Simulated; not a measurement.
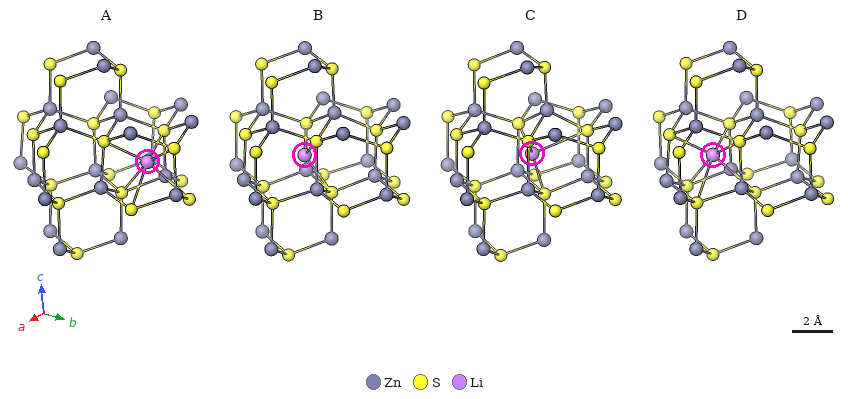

4 geometries from a converged minimum-energy path of a defect cell of composition LiZn$_{9}$S$_{9}$ (cell charge +1) (19 atoms in the cell), shuffled. Style: ball-and-stick. Shown: the atoms within 5.5 Å of the middle of the path, slightly off an axis. The moving atom is ringed, with any periodic copies. Bonds to atoms that aren't drawn are left out.

These are results of DFT PBE, scalar-relativistic, plane waves, PAW, not measurements. Set-up: plane-wave cutoff 420 eV; k-point mesh 2 × 2 × 2; Gaussian smearing 0.02 eV; 3 movable images; climbing image.

Which of them lies highest in energy?

Answer. C. In order along the path, whose images run from 0 to 4: D (image 0, 0.00 eV), B (image 1, +0.31 eV), C (image 2, +0.58 eV), A (image 4, 0.00 eV). The Li atom travels furthest, 3.85 Å from end to end, along [−1 2 0], on a path that bends up to 0.74 Å away from the straight line. At the highest image its nearest neighbour (S) is 2.21 Å away, against 2.47 Å at the start, and the surrounding atoms stand up to 0.28 Å off the mean of their end positions.

Limits of the set-up: the periodic images lie only 6.7 Å apart, so the values are limited by the cell's size; the cell is charged, on a uniform background, and energies carry no finite-size correction.

The run took 120 s on 4 threads of INTEL(R) XEON(R) PLATINUM 8581C CPU @ 2.10GHz (Emerald Rapids), on a shared host, peak memory 1.9 GiB.
